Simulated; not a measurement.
# Geometry relaxation of MoTe2 (part 2 of 2)

Continued. System: MoTe2 (slab, 3 atoms in the cell). Method: DFT PBE+D3(BJ), scalar-relativistic, plane waves, PAW, no spin polarisation; cutoff 420 eV, 12×12×1 k-mesh, Gaussian smearing of 0.02 eV. The structure derives from an entry of the Crystallography Open Database. It belongs to a series of runs on one base structure; here: one layer taken out of the bulk.

```
basis re-selected at this cell: Δ(F+E_penalty+E_count) = -5.867e-5 eV, ΔP = -0.000 N/m vs the last step (what re-selecting the basis moved, of the pressure what is left beyond the Pulay correction that the steps carried, after the strain that the cell walked since its last selection, with what the two solves' SCF thresholds leave and, on support functions, any second-order correction that the steps lacked; it is no measure of the basis error at this ecutwfc). This SCF's stress stands 9.45e-3 N/m from its target on what of the cell is left free (relax.cell.stress_2d_tol is 2.00e-2 N/m) and its largest allowed force component is 2.27e-4 eV/Å (relax.f_tol is 5.00e-3 eV/Å): within both
SCF converged after 7 iterations
Free energy (F): -18917.914888 eV
Harris-Foulkes:  -18917.914888 eV  (|F-HF|=4.35e-9)
Internal energy: -18917.914888 eV  (E = F + TS)
E sigma→0 (E₀):  -18917.914888 eV
Fermi energy:    -4.230762 eV
--- Per-component energies (eV) ---
  E_band       = -1359.854331
  E_kinetic    = 804.287116
  E_local      = -119811.513999  (includes V_loc(G=0)·N_el)
  E_nonlocal   = -476.339451
  E_hartree    = 59733.530392
  E_xc         = -432.641432
  E_vxc        = -438.090091  (∫ρ·V_xc dr)
  E_paw        = -12526.997411  (= ΣΔE_a)
  E_vpaw       = -905.258461  (= ΣTr[D̂ρ^β])
  E_aug_tail   = -0.000315  (compensation charges beyond the density's cutoff)
  E_ewald      = 53792.961876
  E_disp       = -1.201664  (pairwise vdW)
  E_smearing   = -0.000000  (= −TS)
  E_closure    = 0.000000  (closes the sum)
  Σ components = -18917.914888   (vs F -18917.914888, Δ=0.00e0)
--- Forces (eV/Å), atoms counted from 1 ---
  atom   1  Te     0.00000000    -0.00000000    -0.00022702
  atom   2  Mo    -0.00000000     0.00000000    -0.00000000
  atom   3  Te     0.00000000    -0.00000000     0.00022702
  max |Σ_I F_I| component: 2.31e-17 eV/Å
--- 2D stress c σ (N/m, compression-positive) ---
        0.009454       0.000000       0.000000
        0.000000       0.009454      -0.000000
        0.000000      -0.000000       0.000000
  P = ½ c Tr σ = 0.0095 N/m
--- Band table (eV; the first three rows and the last of 19) ---
  k-point 0: bands = ["-65.4819", "-41.3692", "-41.3692", "-41.3589", "-41.3589", "-41.2966", "-41.2966", "-41.2858", "-41.2858", "-41.2728", "-41.2645", "-39.6546", "-39.4887", "-39.4887", "-17.5326", "-16.6101", "-9.8778", "-6.6964", "-6.4219", "-6.4219", "-5.6450", "-5.6450", "-5.4067", "-1.6284 (-1.6284°)", "-1.6284 (-1.6284°)", "-1.3548", "-1.3548", "-0.6831"]
  k-point 1: bands = ["-65.4813", "-41.3686", "-41.3676", "-41.3599", "-41.3574", "-41.2972", "-41.2970", "-41.2878", "-41.2860", "-41.2722", "-41.2637", "-39.6498", "-39.4985", "-39.4905", "-17.4336", "-16.5403", "-9.7688", "-6.8552", "-6.6401", "-6.3399", "-5.7752", "-5.5874", "-5.4067", "-2.0434", "-1.9435", "-1.5708 (-1.5708°)", "-1.5508", "-0.5123"]
  k-point 2: bands = ["-65.4795", "-41.3669", "-41.3630", "-41.3630", "-41.3534", "-41.2989", "-41.2979", "-41.2931", "-41.2864", "-41.2704", "-41.2615", "-39.6368", "-39.5251", "-39.4955", "-17.1454", "-16.3374", "-9.4673", "-7.2344", "-7.2260", "-6.1076", "-6.0952", "-5.6723", "-5.4643", "-2.8431", "-2.5857", "-2.0657", "-1.3845", "-0.1964"]
  k-point 18: bands = ["-65.4710", "-41.3725", "-41.3504", "-41.3464", "-41.3458", "-41.3172", "-41.3065", "-41.2920", "-41.2916", "-41.2652", "-41.2513", "-39.6061", "-39.5756", "-39.5642", "-15.1245", "-14.9457", "-9.4147", "-9.2699", "-8.6967", "-7.8621", "-7.7548", "-6.6291", "-4.8255", "-3.6360", "-3.0126", "-2.2225", "-0.6657", "0.3067"]
  ° read free of the cell's end (the report's vacuum.weakly_bound_levels)
--- Relaxed structure (4 steps of the walk, 4 accepted, 1 SCFs on fresh bases) ---
  F+E_penalty+E_count = -18917.91488765 eV   max|allowed force component| = 2.270e-4 eV/Å   (the final SCF, on the basis selected at the relaxed cell)
  cell:  # Å, volume = 353.7428 Å³
    - [3.5038921936193548, 2.8929378916853705e-11, -5.089554495580702e-85]
    - [-1.751946096834731, 3.0344596517818796, 8.977688671991878e-85]
    - [-4.842995102968456e-84, 7.0682385919356335e-84, 33.2702079551]
  atoms:
    - { symbol: Te, position: [0.33333333333333337, 0.6666666666666666, 0.44538782384213044] }
    - { symbol: Mo, position: [0.6666666666666667, 0.3333333333333333, 0.5000000000000001] }
    - { symbol: Te, position: [0.33333333333333337, 0.6666666666666666, 0.5546121761578697] }
```

**Trajectory as extended XYZ (Å, eV, eV/Å), 5 frames, from step=1 to step=5**
```
3
Lattice="3.4964 0.0000 0.0000 -1.7482 3.0280 0.0000 0.0000 0.0000 33.2702" Properties=species:S:1:pos:R:3:forces:R:3 step=1 energy=-18917.91447
Te    0.0000    2.0186   14.8176    0.0000   0.0000  -0.0314
Mo    1.7482    1.0093   16.6351    0.0000   0.0000   0.0000
Te    0.0000    2.0186   18.4527    0.0000   0.0000   0.0314
3
Lattice="3.5055 0.0000 0.0000 -1.7527 3.0358 0.0000 0.0000 0.0000 33.2702" Properties=species:S:1:pos:R:3:forces:R:3 step=2 energy=-18917.91445
Te    0.0000    2.0239   14.8136    0.0000   0.0000   0.0697
Mo    1.7527    1.0119   16.6351    0.0000   0.0000   0.0000
Te    0.0000    2.0239   18.4566    0.0000   0.0000  -0.0697
3
Lattice="3.5064 0.0000 0.0000 -1.7532 3.0366 0.0000 0.0000 0.0000 33.2702" Properties=species:S:1:pos:R:3:forces:R:3 step=3 energy=-18917.91476
Te    0.0000    2.0244   14.8202    0.0000   0.0000  -0.0156
Mo    1.7532    1.0122   16.6351    0.0000   0.0000   0.0000
Te    0.0000    2.0244   18.4500    0.0000   0.0000   0.0156
3
Lattice="3.5039 0.0000 0.0000 -1.7519 3.0345 0.0000 0.0000 0.0000 33.2702" Properties=species:S:1:pos:R:3:forces:R:3 step=4 energy=-18917.91483
Te    0.0000    2.0230   14.8181    0.0000   0.0000  -0.0003
Mo    1.7519    1.0115   16.6351    0.0000   0.0000   0.0000
Te    0.0000    2.0230   18.4521    0.0000   0.0000   0.0003
3
Lattice="3.5039 0.0000 0.0000 -1.7519 3.0345 0.0000 0.0000 0.0000 33.2702" Properties=species:S:1:pos:R:3:forces:R:3 step=5 energy=-18917.91489
Te    0.0000    2.0230   14.8181    0.0000   0.0000  -0.0002
Mo    1.7519    1.0115   16.6351    0.0000   0.0000   0.0000
Te    0.0000    2.0230   18.4521    0.0000   0.0000   0.0002
```

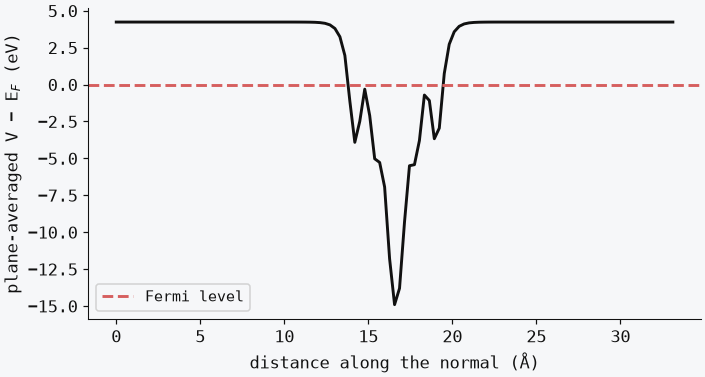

*Plane average of the electrostatic potential energy of an electron across the cell, from the Fermi level.*

The vacuum level lies 4.23 eV above the Fermi level.

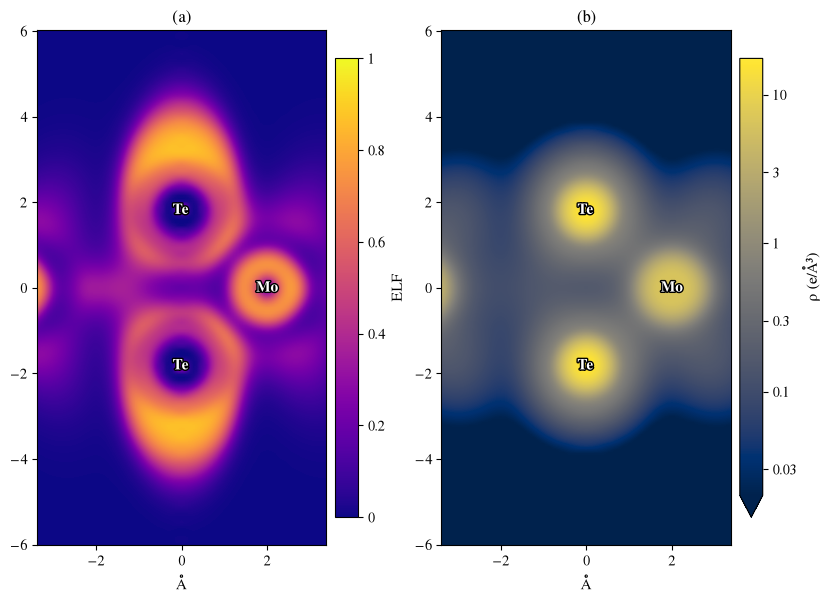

*(a) ELF; (b) valence pseudo-density on the (110) plane of the calculation cell, a cut from vacuum to vacuum.*

The section cuts through Te and Mo sites. Te–Mo (2.72 Å): the density is about 0.45 e/Å³ at the midpoint; the ELF is about 0.55 at the midpoint. The density dies away to nearly zero in the vacuum. The strong features right at Mo lie inside the PAW spheres (semicore, d or f shells) and say nothing about bonding. The plotted fields are those of the smooth pseudo-waves, so they aren't physical inside the PAW spheres.

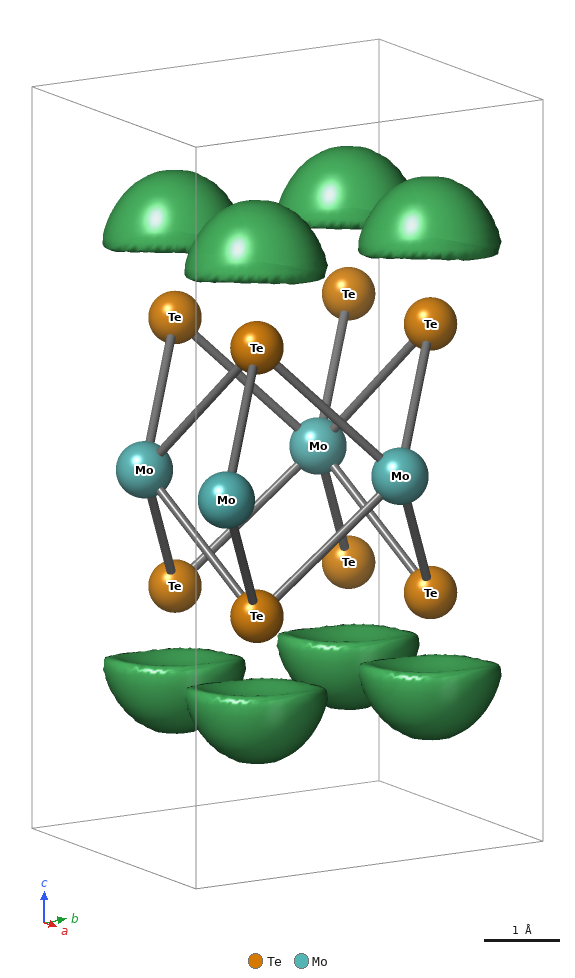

*Isosurface of the ELF at 0.75 (green), seen slightly off an axis. Core shells and regions of very low density are left out. Sticks mark near contacts.*

Profiles from the grid: Te–Mo (2.72 Å): the ELF is about 0.55 at the midpoint.

This output came from the following input.

**Input file**
```yaml
crystal:
  lattice:
    - [3.4964011499, 0.0, 0.0]
    - [-1.748200575, 3.0279722176, 0.0]
    - [0.0, 0.0, 33.2702079551]
  atoms:
    - { symbol: Te, position: [0.3333333333, 0.6666666667, 0.4453699841] }
    - { symbol: Mo, position: [0.6666666667, 0.3333333333, 0.5] }
    - { symbol: Te, position: [0.3333333333, 0.6666666667, 0.5546300159] }
  periodic: [true, true, false]
basis:
  ecutwfc: 420
kpoints:
  mp_grid: { grid: [12, 12, 1] }
hamiltonian:
  xc: pbe
  dispersion: d3bj
scf:
  occupations: { method: gaussian, width: 0.02 }
output:
  forces: true
  stress: true
  eigenvalues: true
  write_density: true
  write_potential: true
  elf: true
  volumetric_format: npy
relax:
  adjacent_minimum: "off"
  f_tol: 0.005
  max_steps: 80
  cell: { stress_2d_tol: 0.02 }
```

Command:
```bash
dft run input.yaml --threads 2 --pin off --max-ram 5120MiB --backend cpu --events-out ev --progress --plain --runs-dir out
```

**Results in brief**

| quantity | value |
| --- | --- |
| outcome | converged |
| electrons treated | 46 |
| free energy | −18917.9149 eV |
| vacuum level above the Fermi level, top face | 4.23 eV |
| vacuum level above the Fermi level, bottom face | 4.23 eV |
| Fermi energy | −4.231 eV |
| gap on the k-point mesh | 1.19 eV |
| final volume | 353.74 Å³ |
| vacuum level above the Fermi level (upper face) | 4.23 eV |
| largest force (length of the vector) at the end | under 0.001 eV/Å |
| hardware | 2 threads of Intel Xeon @ 2.50GHz (Skylake/Cascade Lake), 32 GiB of memory available, shared host |
| wall time | 73 s (CPU time 2.4 min) |
| peak memory | 0.67 GiB |
